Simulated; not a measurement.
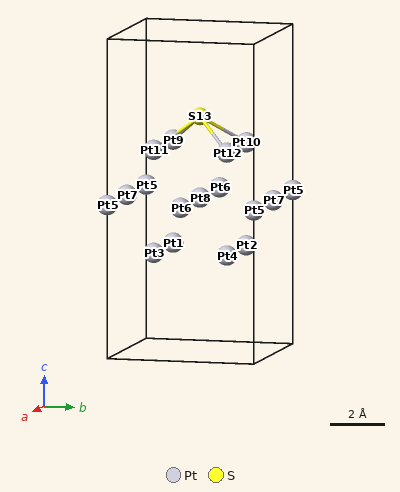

**Figure 1.** The structure as given in the input (ball-and-stick view of the cell of the calculation, with the vacuum cut short, seen slightly off an axis; atoms are numbered from 1 in the order of the input). An atom can appear more than once, as a periodic image.

## What a change does: geometry relaxation on Pt₁₂S

System: Pt₁₂S (slab, 13 atoms in the cell).
Method of the first run: DFT PBE, scalar-relativistic, plane waves, PAW, PAW set soft_1, no spin polarisation.

The structure derives from an entry of the Crystallography Open Database. The input holds or restrains some coordinates. Text and figures count atoms from 1; the logs count them from 0 in places.

## Input file, the first run
```yaml
crystal:
  lattice:
    - [5.6143281323, 0.0, 0.0]
    - [0.0, 5.6143281323, 0.0]
    - [0.0, 0.0, 19.3513792169]
  atoms:
    - { symbol: Pt, position: [0.25, 0.25, 0.206703613] }
    - { symbol: Pt, position: [0.25, 0.75, 0.206703613] }
    - { symbol: Pt, position: [0.75, 0.25, 0.206703613] }
    - { symbol: Pt, position: [0.75, 0.75, 0.206703613] }
    - { symbol: Pt, position: [0.0, 0.0, 0.3062504943] }
    - { symbol: Pt, position: [0.0, 0.5, 0.3062504943] }
    - { symbol: Pt, position: [0.5, 0.0, 0.3062504943] }
    - { symbol: Pt, position: [0.5, 0.5, 0.3062504943] }
    - { symbol: Pt, position: [0.25, 0.25, 0.4057271127] }
    - { symbol: Pt, position: [0.25, 0.75, 0.4057271127] }
    - { symbol: Pt, position: [0.75, 0.25, 0.4057271127] }
    - { symbol: Pt, position: [0.75, 0.75, 0.4057271127] }
    - { symbol: S, position: [0.5, 0.5, 0.4630460565] }
basis:
  ecutwfc: 420
kpoints:
  mp_grid: { grid: [5, 5, 1] }
hamiltonian:
  xc: pbe
  pseudopotentials: { kind: paw, paw: { folder: soft_1 } }
scf:
  occupations: { method: gaussian, width: 0.1 }
output:
  forces: true
  eigenvalues: true
relax:
  adjacent_minimum: "off"
  f_tol: 0.025
  max_steps: 16
  constraints:
    - { sites: [0, 1, 2, 3, 4, 5, 6, 7, 8, 9, 10, 11] }
    - { sites: [12], fix: xy }
efield:
  axis: 3
  dipole_correction: true
  ramp_width: 0.04
```

Command:
```bash
dft run input.yaml --threads 8 --pin off --max-ram 22528MiB --backend cpu --events-out ev --progress --plain --runs-dir out
```

Hardware: 8 threads of Arm Neoverse N1, 98 GiB of memory available, shared host.

## Output, shortened to warnings, some set-up lines, iterations and results (the first run)
```
Basis set: ecut = 420 eV, 11901 PW (Γ), exchange–correlation on 80×80×270 points (8 copies of the dense FFT grid, shifted against one another)
Symmetry: 8 space group operations
k-points: 6 of 25
Initial density: superposition of atomic densities (neutral atoms: chi_scale 0, normalization atom)
[...]
SCF iter   1: F=—  HF=-151197.294159 eV  |F-HF|=—  |Δ(HF+E_count)|=         —  Δρ=4.97e-2  dr2=1.83e1  ethr=3.10e-3  p=-0.000 e·Å  D=-1.02e-5 V/Å  ΔV_dip=0.00 eV  …
SCF iter   2: F=—  HF=-151195.370514 eV  |F-HF|=—  |Δ(HF+E_count)|=    1.92e0  Δρ=3.37e-2  dr2=7.81e0  ethr=3.10e-3  p=0.062 e·Å  D=1.83e-2 V/Å  ΔV_dip=-0.35 eV  …
SCF iter   3: F=—  HF=-151193.426844 eV  |F-HF|=—  |Δ(HF+E_count)|=    1.94e0  Δρ=8.37e-3  dr2=8.57e-1  ethr=3.10e-3  p=0.059 e·Å  D=1.75e-2 V/Å  ΔV_dip=-0.34 eV  …
SCF iter   4: F=—  HF=-151193.316621 eV  |F-HF|=—  |Δ(HF+E_count)|=   1.10e-1  Δρ=3.39e-3  dr2=3.43e-1  ethr=3.86e-4  p=0.061 e·Å  D=1.80e-2 V/Å  ΔV_dip=-0.35 eV  …
SCF iter   5: F=—  HF=-151193.296201 eV  |F-HF|=—  |Δ(HF+E_count)|=   2.04e-2  Δρ=1.98e-3  dr2=5.92e-2  ethr=1.54e-4  p=0.068 e·Å  D=2.03e-2 V/Å  ΔV_dip=-0.39 eV  …
[... 28 lines ...]
SCF iter   5: F=-151193.503859 eV  HF=-151193.503859 eV  |F-HF|=4.59e-8  |Δ(HF+E_count)|=   7.57e-8  Δρ=2.44e-6  dr2=9.87e-8  ethr=4.50e-11  p=0.065 e·Å  D=1.93e-2 V/Å  …
SCF iter   6: F=-151193.503859 eV  HF=-151193.503859 eV  |F-HF|=8.73e-10  |Δ(HF+E_count)|=   1.87e-8  Δρ=1.14e-6  dr2=2.03e-8  ethr=4.45e-11  p=0.065 e·Å  D=1.93e-2 V/Å  …
SCF iter   7: F=-151193.503859 eV  HF=-151193.503859 eV  |F-HF|=2.50e-9  |Δ(HF+E_count)|=   1.14e-8  Δρ=5.18e-7  dr2=3.28e-9  ethr=9.13e-12  p=0.065 e·Å  D=1.93e-2 V/Å  …
SCF 4 converged in 7 iterations: F = -151193.503859 eV  dr2 = 3.28e-9
relax step   4: F+E_penalty+E_count = -151193.50385916 eV  Δ(F+E_penalty+E_count) = -1.265e-5 eV  max|allowed force component| = 1.099e-2 eV/Å  Δτ_max = 0.0000 Å  (7 SCF …
SCF converged after 7 iterations
Free energy (F): -151193.503859 eV
Harris-Foulkes:  -151193.503859 eV  (|F-HF|=2.50e-9)
Internal energy: -151193.370860 eV  (E = F + TS)
E sigma→0 (E₀):  -151193.437359 eV
Entropy (-TS):   -0.133000 eV (-10.231 meV/atom)
Fermi energy:    3.435757 eV
Dipole field:    D = 0.019268 V/Å  (p = 0.064950 e·Å, saw-weighted, corrected)
Work function:   Φ+ = 5.2956 eV   Φ− = 5.6685 eV
Levels:          The Fermi level and band energies are counted from a zero that moves with the ramp; work functions are not
--- Per-component energies (eV) ---
  E_band       = -5785.283245
  E_kinetic    = 7258.441532
  E_local      = -241477.500533  (includes V_loc(G=0)·N_el)
  E_nonlocal   = 2482.391218
  E_hartree    = 116546.754100
  E_xc         = -2865.601680
  E_vxc        = -3323.473289  (∫ρ·V_xc dr)
  E_paw        = -114415.190681  (= ΣΔE_a)
  E_vpaw       = -3820.662067  (= ΣTr[D̂ρ^β])
  E_aug_tail   = 0.014010  (compensation charges beyond the density's cutoff)
  E_efield     = 0.000626  (sawtooth field / dipole correction)
  E_vefield    = 1.998317  (∫n·V_field dr)
  E_ewald      = 81277.320550
  E_smearing   = -0.133000  (= −TS)
  E_closure    = -0.000000  (closes the sum)
  Σ components = -151193.503859   (vs F -151193.503859, Δ=0.00e0)
--- Forces (eV/Å), atoms counted from 1 ---
  atom   1  Pt     0.07887670     0.07887670    -0.09663837
  atom   2  Pt     0.07887670    -0.07887670    -0.09663837
  atom   3  Pt    -0.07887670     0.07887670    -0.09663837
  atom   4  Pt    -0.07887670    -0.07887670    -0.09663837
  atom   5  Pt    -0.00000000     0.00000000     0.92160082
  atom   6  Pt    -0.00000000     0.00000000    -0.70928888
  atom   7  Pt     0.00000000     0.00000000    -0.70928888
  atom   8  Pt    -0.00000000     0.00000000    -1.37533890
  atom   9  Pt    -0.34660440    -0.34660440     0.56746911
  atom  10  Pt    -0.34660440     0.34660440     0.56746911
  atom  11  Pt     0.34660440    -0.34660440     0.56746911
  atom  12  Pt     0.34660440     0.34660440     0.56746911
  atom  13  S     -0.00000000     0.00000000    -0.01098894
  max |Σ_I F_I| component: 1.82e-5 eV/Å
--- Relaxed structure (4 steps of the walk, 4 accepted, 0 SCFs on fresh bases) ---
  F+E_penalty+E_count = -151193.50385916 eV   max|allowed force component| = 1.099e-2 eV/Å
  atoms:
    - { symbol: Pt, position: [0.25, 0.25, 0.206703613] }
    - { symbol: Pt, position: [0.25, 0.7500000000000001, 0.206703613] }
    - { symbol: Pt, position: [0.7500000000000001, 0.25, 0.206703613] }
    - { symbol: Pt, position: [0.7500000000000001, 0.7500000000000001, 0.206703613] }
    - { symbol: Pt, position: [0.0, 0.0, 0.3062504943] }
    - { symbol: Pt, position: [0.0, 0.5, 0.3062504943] }
[...]
```

The input of the second run differs as follows (lines with − go, lines with + come):
```diff
-  mp_grid: { grid: [5, 5, 1] }
+  mp_grid: { grid: [5, 5, 1], shift: [0.5, 0.5, 0.0] }
+  algorithm: direct_min
```

How does the second run compare with the first run?

The free energy of the second run is 13.5 meV per atom lower, which comes mainly from the change of mesh; a solver setting shouldn't move a converged energy. The largest force goes from 1.375 to 1.335 eV/Å. On the same kind of shared host the second run took about 4.3 times as long.

## Output, shortened to warnings, some set-up lines, iterations and results (the second run)
```
Basis set: ecut = 420 eV, 11901 PW (Γ), exchange–correlation on 80×80×270 points (8 copies of the dense FFT grid, shifted against one another)
Symmetry: 8 space group operations
k-points: 6 of 25
Initial density: superposition of atomic densities (neutral atoms: chi_scale 0, normalization atom)
[...]
SCF iter   1: F=—  HF=-151197.553981 eV  |F-HF|=—  |Δ(HF+E_count)|=         —  Δρ=5.02e-2  dr2=1.95e1  ethr=8.77e-3  p=-0.000 e·Å  D=-1.02e-5 V/Å  ΔV_dip=0.00 eV  …
SCF iter   2: F=—  HF=-151197.659140 eV  |F-HF|=—  |Δ(HF+E_count)|=   1.05e-1  Δρ=4.40e-2  dr2=2.82e1  ethr=8.77e-3  p=0.217 e·Å  D=6.44e-2 V/Å  ΔV_dip=-1.25 eV  …
SCF iter   3: F=—  HF=-151193.522509 eV  |F-HF|=—  |Δ(HF+E_count)|=    4.14e0  Δρ=6.64e-3  dr2=2.32e0  ethr=8.77e-3  p=0.138 e·Å  D=4.10e-2 V/Å  ΔV_dip=-0.79 eV  …
SCF iter   4: F=—  HF=-151193.451670 eV  |F-HF|=—  |Δ(HF+E_count)|=   7.08e-2  Δρ=1.54e-3  dr2=1.85e-1  ethr=8.14e-5  p=0.049 e·Å  D=1.45e-2 V/Å  ΔV_dip=-0.28 eV  …
SCF iter   5: F=—  HF=-151193.442165 eV  |F-HF|=—  |Δ(HF+E_count)|=   9.50e-3  Δρ=3.62e-4  dr2=2.12e-3  ethr=8.14e-5  p=0.076 e·Å  D=2.26e-2 V/Å  ΔV_dip=-0.44 eV  …
[... 26 lines ...]
SCF iter   2: F=—  HF=-151193.679090 eV  |F-HF|=—  |Δ(HF+E_count)|=   2.19e-7  Δρ=2.42e-5  dr2=1.65e-5  ethr=1.25e-8  p=0.073 e·Å  D=2.15e-2 V/Å  ΔV_dip=-0.42 eV  …
SCF iter   3: F=—  HF=-151193.679087 eV  |F-HF|=—  |Δ(HF+E_count)|=   2.34e-6  Δρ=5.21e-6  dr2=3.75e-7  ethr=1.59e-10  p=0.073 e·Å  D=2.16e-2 V/Å  ΔV_dip=-0.42 eV  …
SCF iter   4: F=-151193.679087 eV  HF=-151193.679087 eV  |F-HF|=8.03e-9  |Δ(HF+E_count)|=   5.49e-8  Δρ=7.87e-7  dr2=8.69e-9  ethr=1.59e-10  p=0.073 e·Å  D=2.16e-2 V/Å  …
SCF 5 converged in 4 iterations: F = -151193.679087 eV  dr2 = 8.69e-9
relax step   5: F+E_penalty+E_count = -151193.67908713 eV  Δ(F+E_penalty+E_count) = -4.044e-5 eV  max|allowed force component| = 7.522e-4 eV/Å  Δτ_max = 0.0029 Å  (4 SCF …
SCF converged after 4 iterations
Stability not checked: this state was not tested for a lower state beside it, because a direct minimisation reached the state, and no test of it is asked (direct_minimisation; see scf.lower_state_search)
Free energy (F): -151193.679087 eV
Harris-Foulkes:  -151193.679087 eV  (|F-HF|=8.03e-9)
Internal energy: -151193.577041 eV  (E = F + TS)
E sigma→0 (E₀):  -151193.628064 eV
Entropy (-TS):   -0.102046 eV (-7.850 meV/atom)
Fermi energy:    3.415473 eV
Dipole field:    D = 0.021588 V/Å  (p = 0.072770 e·Å, saw-weighted, corrected)
Work function:   Φ+ = 5.2962 eV   Φ− = 5.7140 eV
Levels:          The Fermi level and band energies are counted from a zero that moves with the ramp; work functions are not
--- Per-component energies (eV) ---
  E_band       = -5788.673684
  E_kinetic    = 7256.410104
  E_local      = -241429.167600  (includes V_loc(G=0)·N_el)
  E_nonlocal   = 2481.791828
  E_hartree    = 116521.801906
  E_xc         = -2865.377825
  E_vxc        = -3323.188200  (∫ρ·V_xc dr)
  E_paw        = -114414.885574  (= ΣΔE_a)
  E_vpaw       = -3820.386010  (= ΣTr[D̂ρ^β])
  E_aug_tail   = 0.014007  (compensation charges beyond the density's cutoff)
  E_efield     = 0.000785  (sawtooth field / dipole correction)
  E_vefield    = 2.237877  (∫n·V_field dr)
  E_ewald      = 81255.835328
  E_smearing   = -0.102046  (= −TS)
  E_closure    = -0.000000  (closes the sum)
  Σ components = -151193.679087   (vs F -151193.679087, Δ=0.00e0)
--- Forces (eV/Å), atoms counted from 1 ---
  atom   1  Pt     0.07261609     0.07261609    -0.05459260
  atom   2  Pt     0.07261609    -0.07261609    -0.05459260
  atom   3  Pt    -0.07261609     0.07261609    -0.05459260
  atom   4  Pt    -0.07261609    -0.07261609    -0.05459260
  atom   5  Pt     0.00000000     0.00000000     0.79468311
  atom   6  Pt     0.00000000     0.00000000    -0.68550741
  atom   7  Pt     0.00000000     0.00000000    -0.68550741
  atom   8  Pt     0.00000000     0.00000000    -1.33487602
  atom   9  Pt    -0.34291618    -0.34291618     0.53222262
  atom  10  Pt    -0.34291618     0.34291618     0.53222262
  atom  11  Pt     0.34291618    -0.34291618     0.53222262
  atom  12  Pt     0.34291618     0.34291618     0.53222262
  atom  13  S     -0.00000000     0.00000000     0.00075218
  max |Σ_I F_I| component: 6.45e-5 eV/Å
--- Relaxed structure (5 steps of the walk, 5 accepted, 0 SCFs on fresh bases) ---
  F+E_penalty+E_count = -151193.67908713 eV   max|allowed force component| = 7.522e-4 eV/Å
  atoms:
    - { symbol: Pt, position: [0.25, 0.25, 0.206703613] }
    - { symbol: Pt, position: [0.25, 0.7500000000000001, 0.206703613] }
    - { symbol: Pt, position: [0.7500000000000001, 0.25, 0.206703613] }
[...]
```

## The two runs side by side

```csv
quantity,the first run,the second run
outcome,converged,converged
free energy per atom (eV),−11630.2695,−11630.2830
"energy per atom, smearing taken to zero (eV)",−11630.2644,−11630.2791
gap on the mesh (eV),0.00,0.00
work function (eV),5.30,–
largest force (eV/Å),1.375,1.335
SCF iterations,30,–
irreducible k-points,6,6
wall time (shared host),58 s,4.2 min
```

For both runs: Spin–orbit coupling is left out, which matters for Pt.
